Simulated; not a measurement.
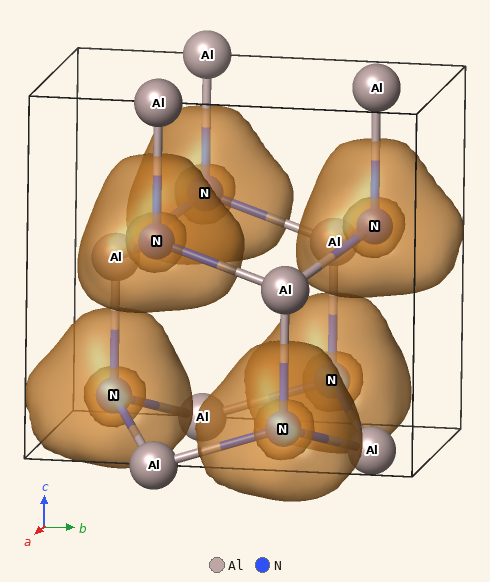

The picture shows: AlN. Isosurface of the ELF at 0.65 (orange), seen slightly off an axis. Only the valence region is drawn (cores and ρ < 0.01 e/Å³ removed). Sticks mark near contacts.

Space group Cc; changed on purpose from its base cell (strain -0.0600 x Voigt [0, 0, 0, 0, 1, 0], atoms carried along).

Method: DFT PBE, scalar-relativistic, plane waves, PAW.

In a PAW calculation such maps are meaningful between the atoms, not at the nuclei.

Question: Where are the electrons localised?

Answer: At this value the surface marks out four regions on N in which the atom's valence shell and bonds are merged, counted in one cell of 8 atoms. Regions shared between cells count once.

Values along some short contacts:
Al–N (1.87 Å): the ELF peaks at about 0.90 in the valence shell of N, 0.8 Å from its nucleus, and is about 0.85 at the midpoint. Al–N (1.92 Å): the ELF peaks at about 0.90 in the valence shell of N, 0.7 Å from its nucleus, and is about 0.85 at the midpoint.

Question: Does the calculation give a band gap?

Answer: It is gapped, with a Kohn–Sham gap of 3.9 eV at the computed k-points (the band edges may lie off the mesh, which would make the gap smaller).

The PBE single point behind this (4 atoms in its input) took 16 s (wall time) on one thread of Arm Neoverse V1, with a peak memory of 0.41 GiB. The command was `dft run input.yaml --threads 1 --pin off --max-ram 2560MiB --backend cpu --events-out ev --progress --plain --runs-dir out`. The host was shared with other jobs. The program was a development build.
